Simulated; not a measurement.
**Energy of WSi2 along a strain of the cell**

System: WSi2 (I4/mmm, 3 atoms in the cell).
Method: DFT, LDA, PAW with the program's default frozen-core files, scalar-relativistic, no spin polarisation.

The 6 runs differ only in the geometry, by a strain of the cell at fixed fractional positions. Against run 4, the strain is εzz = η. The structure derives from an entry of the Crystallography Open Database.

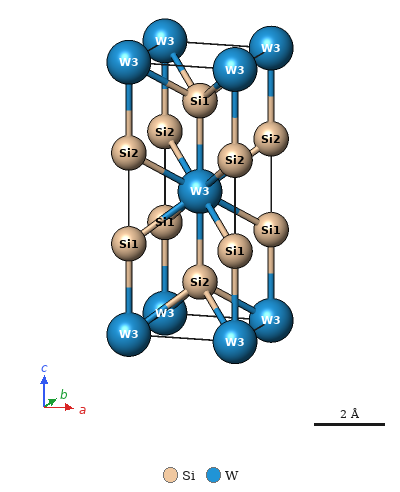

Figure 1. The structure of run 4 (ball-and-stick view of the cell 2 times as large as that of the calculation, set on its symmetry axes, seen slightly off an axis; atoms are numbered from 1 in the order of the input).

**Input of run 4**
```yaml
crystal:
  lattice:
    - [-1.606, 1.606, 3.9794]
    - [1.606, -1.606, 3.9794]
    - [1.606, 1.606, -3.9794]
  atoms:
    - { symbol: Si, position: [0.333, 0.333, 0.0] }
    - { symbol: Si, position: [0.667, 0.667, 0.0] }
    - { symbol: W, position: [0.0, 0.0, 0.0] }
kpoints:
  mp_grid: { grid: [11, 11, 14] }
scf:
  occupations: { method: fermi_dirac, width: 0.05 }
hamiltonian:
  xc: lda
  pseudopotentials: { kind: paw }
output:
  forces: true
  stress: true
  eigenvalues: true
  efg: { contact_densities: true }
```

Command:
```bash
dft run input.yaml --threads 1 --pin off --max-ram 6144MiB --backend cpu --events-out ev --progress --plain --runs-dir out
```

Run 3 differs from it as follows:
```diff
-    - [-1.606, 1.606, 3.9794]
-    - [1.606, -1.606, 3.9794]
-    - [1.606, 1.606, -3.9794]
+    - [-1.606, 1.606, 3.9006]
+    - [1.606, -1.606, 3.9006]
+    - [1.606, 1.606, -3.9006]
```

**Results, with one run withheld**

```csv
run,strain parameter η (%),"free energy per atom, from the lowest run given (meV)",pressure (GPa)
1,−3.9604,4.15,0.48
2,−2.9703,0.00,−2.31
3,−1.9802,?,?
4,0.0000,16.71,−9.43
5,0.9901,30.57,−11.43
6,1.9802,47.95,−13.27
```

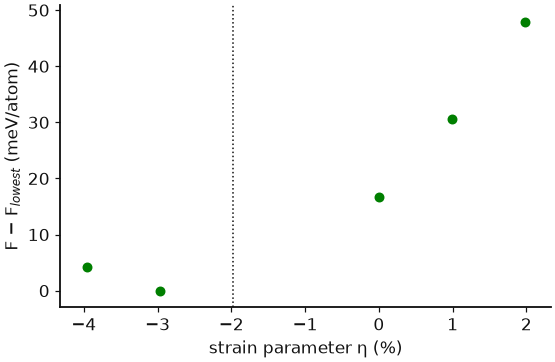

Figure 2. Free energy per atom of the runs given; the dotted line marks run 3.

Fit the runs given and predict run 3.

A cubic polynomial in the coordinate, fitted to the 5 runs given, misses them by at most 0.02 meV per atom. With x = η + 0.7921, it reads F = 8.3642 + 8.8609 x + 2.1511 x² − 0.071194 x³ (meV per atom). At run 3 it gives 0.99 meV per atom, and the run itself gives 1.01. The fit has its minimum at η = −2.6756 %.

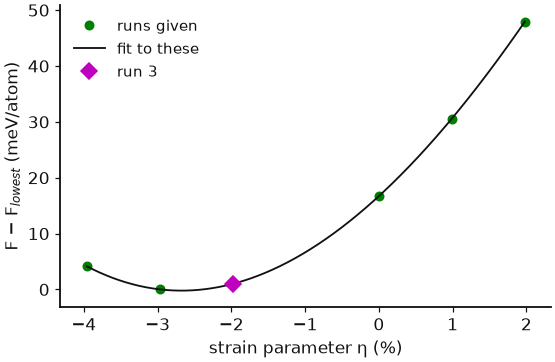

Figure 3. The fit and the withheld run.

**Output, shortened to warnings, some set-up lines, iterations and results (run 3)**
```
Warning: crystal.symmetry: narrowed to the stabiliser of the k-point mesh — unitary ops 16 → 4; excluded 12 operations that carry a point of the 11×11×14 mesh (shift [0, 0, 0]) off the mesh (the run samples exactly the mesh kpoints.mp_grid names, as under crystal.symmetry.detect: false, and its converged state has the mesh's symmetry, not the crystal's; ε∞, the Born charges and the force …
Basis set: ecut = 420 eV, 785 PW (Γ)
Symmetry: 4 space group operations
k-points: 468 of 1694
Initial density: superposition of atomic densities (neutral atoms: chi_scale 0, normalization atom), corrected by the library's trained network
[...]
SCF iter   1: F=—  HF=-11348.449647 eV  |F-HF|=—  |Δ(HF+E_count)|=         —  Δρ=6.67e-3  dr2=1.75e-2  ethr=1.77e-3  ⟨swp⟩=5.4  Hψ=41252  notcnv=0
SCF iter   2: F=—  HF=-11348.446177 eV  |F-HF|=—  |Δ(HF+E_count)|=   3.47e-3  Δρ=3.39e-3  dr2=2.73e-3  ethr=7.98e-5  ⟨swp⟩=1.2  Hψ=10906  notcnv=0
SCF iter   3: F=—  HF=-11348.445638 eV  |F-HF|=—  |Δ(HF+E_count)|=   5.39e-4  Δρ=1.01e-3  dr2=2.47e-4  ethr=1.24e-5  ⟨swp⟩=2.2  Hψ=9225  notcnv=0
SCF iter   4: F=—  HF=-11348.445573 eV  |F-HF|=—  |Δ(HF+E_count)|=   6.54e-5  Δρ=9.19e-5  dr2=2.60e-6  ethr=1.12e-6  ⟨swp⟩=2.3  Hψ=10339  notcnv=0
SCF iter   5: F=—  HF=-11348.445571 eV  |F-HF|=—  |Δ(HF+E_count)|=   1.75e-6  Δρ=1.13e-5  dr2=2.89e-8  ethr=1.18e-8  ⟨swp⟩=2.5  Hψ=9866  notcnv=0
SCF iter   6: F=-11348.445571 eV  HF=-11348.445571 eV  |F-HF|=4.71e-10  |Δ(HF+E_count)|=  2.91e-11  Δρ=1.97e-6  dr2=1.40e-9  ethr=1.32e-10  ⟨swp⟩=2.2  Hψ=24465  notcnv=0
SCF 1 converged in 6 iterations: F = -11348.445571 eV  dr2 = 1.40e-9
SCF converged after 6 iterations
Free energy (F): -11348.445571 eV
Harris-Foulkes:  -11348.445571 eV  (|F-HF|=4.71e-10)
Internal energy: -11348.443554 eV  (E = F + TS)
E sigma→0 (E₀):  -11348.444563 eV
Entropy (-TS):   -0.002016 eV (-0.672 meV/atom)
Fermi energy:    16.561171 eV
--- Per-component energies (eV) ---
  E_band       = -84.045448
  E_kinetic    = 542.710020
  E_local      = -950.841029  (includes V_loc(G=0)·N_el)
  E_nonlocal   = 58.698509
  E_hartree    = 371.003395
  E_xc         = -379.788359
  E_vxc        = -339.942393  (∫ρ·V_xc dr)
  E_paw        = -9282.277867  (= ΣΔE_a)
  E_vpaw       = -136.677546  (= ΣTr[D̂ρ^β])
  E_aug_tail   = -0.000062  (compensation charges beyond the density's cutoff)
  E_ewald      = -1708.399976
  E_core_change = 0.451814  (= ΣΔE_core)
  E_smearing   = -0.002016  (= −TS)
  E_closure    = 0.000000  (closes the sum)
  Σ components = -11348.445571   (vs F -11348.445571, Δ=0.00e0)
--- Forces (eV/Å), atoms counted from 1 ---
  atom   1  Si    -0.00065236    -0.00065236     0.30922118
  atom   2  Si     0.00065236     0.00065236    -0.30922118
  atom   3  W     -0.00000000    -0.00000000     0.00000000
  max |Σ_I F_I| component: 4.93e-31 eV/Å
--- Stress (GPa, compression-positive) ---
       -5.292911       0.055451       0.005871
        0.055451      -5.292911       0.005871
        0.005871       0.005871      -4.066178
  P = ⅓ Tr σ = -4.8840 GPa (-48.840 kbar)
--- PAW observables at the nuclei: V_zz in 10²¹ V/m², potentials from the cell's mean, atoms counted from 1 ---
  atom   1  Si V_zz =    -1.094201   η = 0.0126   by run symmetry: allowed
            electrostatic potential = -1370.841167 V   contact ρ = 12691.395012 e/Å³
  atom   2  Si V_zz =    -1.094201   η = 0.0126   by run symmetry: allowed
            electrostatic potential = -1370.841167 V   contact ρ = 12691.395012 e/Å³
  atom   3  W  V_zz =   -17.965175   η = 0.0006   by run symmetry: allowed
            electrostatic potential = -14813.445372 V   contact ρ = 8788620.951476 e/Å³
```

Warnings of the run: the field gradients leave out spin–orbit coupling; the k-point mesh lowers the symmetry that the run can use. Spin–orbit coupling is left out, which matters for W.

Time and hardware: 6 timed runs behind this (inputs of 3 atoms) needed 12 to 13 s of wall time each (median 12 s), on one thread of Arm Neoverse V2. The hosts were shared with other jobs. The program was a development build.
